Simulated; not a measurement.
Input of the run:

```
crystal:
  lattice:
    - [0.0, 2.8304, 2.8304]
    - [2.8304, 0.0, 2.8304]
    - [2.8304, 2.8304, 0.0]
  atoms:
    - { symbol: Al, position: [0.0, 0.0, 0.0] }
    - { symbol: As, position: [0.75, 0.75, 0.75] }
kpoints:
  mp_grid: { grid: [10, 10, 10] }
  band_path:
    path:
      - [0.0, 0.0, 0.0]
      - [-0.5, -0.5, 0.0]
      - [-0.375, -0.375, 0.25]
      - [-0.375, 0.0, 0.375]
      - [0.0, 0.0, 0.0]
      - [0.0, 0.0, 0.5]
      - [-0.5, -0.25, 0.25]
      - [-0.5, -0.5, 0.0]
    npoints: 14
scf:
  occupations: { method: fermi_dirac, width: 0.05 }
hamiltonian:
  xc: pbe
  pseudopotentials: { kind: all_electron, lapw: { basis_error: 0.0005 } }
output:
  forces: true
  stress: true
  eigenvalues: true
  populations: true
  dos: { projected: true, de: 0.2, e_range: [-14, 8] }
```

Command:
```bash
dft run input.yaml --threads 1 --pin off --max-ram 3072MiB --backend cpu --events-out ev --progress --plain --runs-dir out
```

Predict the main features of the band structure and density of states. The path is Γ–X–U–K–Γ–L–W–X.

The material is gapped. The gap along this path is 1.44 eV and indirect, from the valence-band top at Γ to the conduction-band bottom at X; the smallest direct gap is 2.05 eV, at Γ. Three bands meet at the valence-band top at Γ: it is triply degenerate (spin aside). The direct gaps are 2.05 eV at Γ, 4.04 eV at U and 4.04 eV at K. By projected weight, the top eV of the valence band is As 4p (80 %) and Al 3p (20 %); the bottom eV of the conduction band is Al 3p (60 %) and As 4s (20 %).

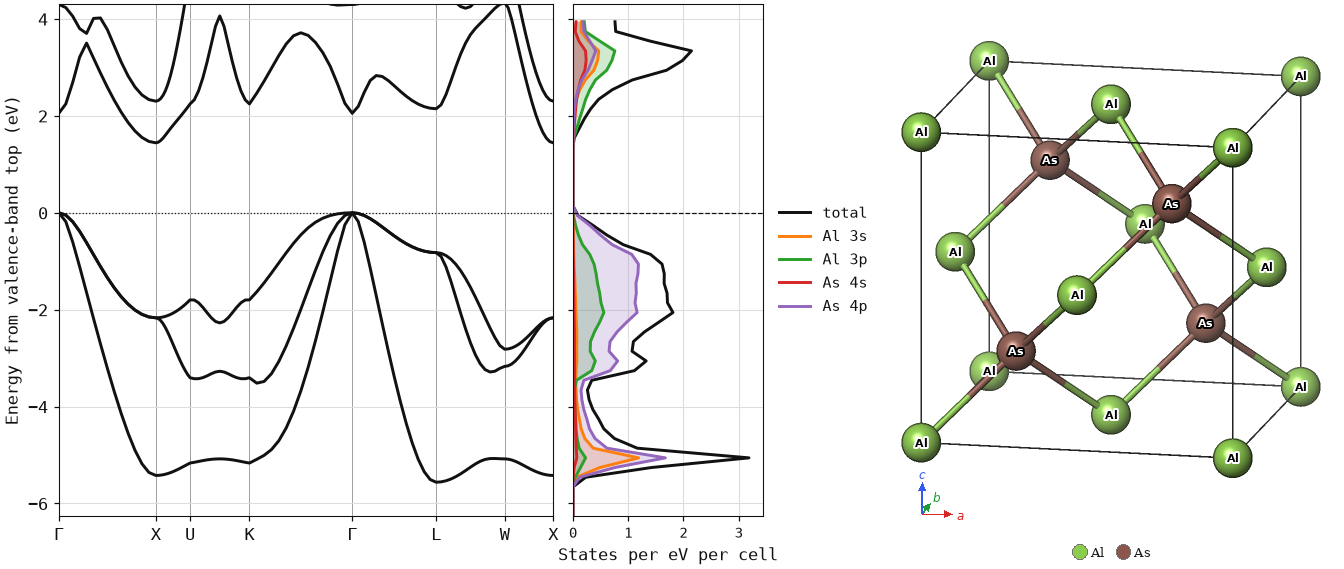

Band structure and density of states, beside the structure. Energies are counted from the top of the valence band. The path runs straight from each named point to the next. The partial curves are projected on atomic shells.

The run behind this (2 atoms in its input) needed 14 s of wall time on one thread of Intel Xeon 6975P-C (Granite Rapids), with a peak memory of 0.35 GiB. The host was shared with other jobs. The program was a development build.
